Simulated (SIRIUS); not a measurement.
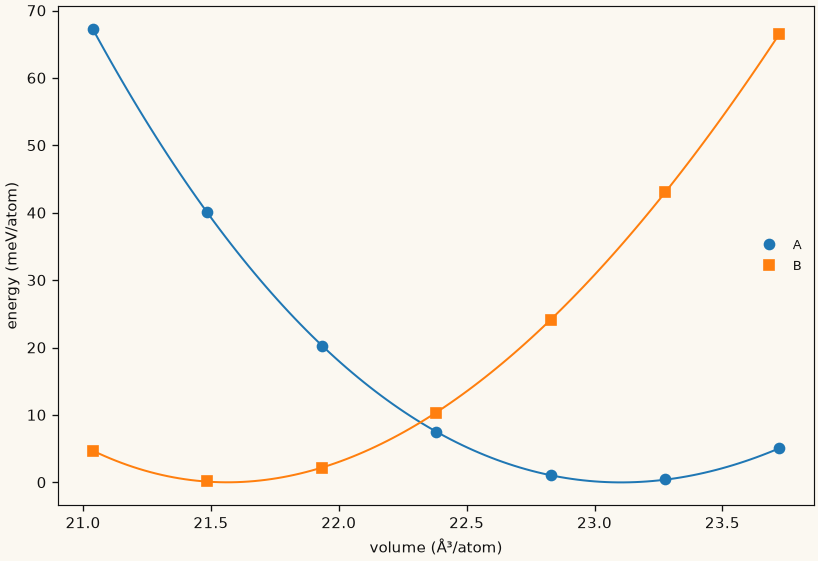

The plot gives the computed energy against volume, with one curve for each functional, for Hf (space group P6_3/mmc). The labels are replaced by letters. In alphabetical order the cases are: PBEsol; RPBE.

How it was computed, with SIRIUS 7.12.0: all-electron LAPW DFT, no spin polarisation; energies at scaled volumes of the given cell, shape and fractions fixed, counted from the fit's minimum, third-order Birch-Murnaghan fit. All runs: no spin polarisation.

- k mesh: 10×10×5
- occupations: Fermi–Dirac
- smearing width: 0.05 eV
- potentials: all electron FP LAPW

**Which letter stands for which functional?**

A: RPBE; B: PBEsol.

Caveats: the atomic fractions, and in a volume scan the shape, are frozen while scaling, which makes layered, chain and framework solids too stiff.

Of two timed runs behind this (inputs of 2 atoms), the shorter needed 7.4 min of wall time and the longer 16 min, on one thread of Arm Neoverse V2 or Intel Xeon at 2.5 GHz (Skylake/Cascade Lake). The hosts were shared with other jobs.
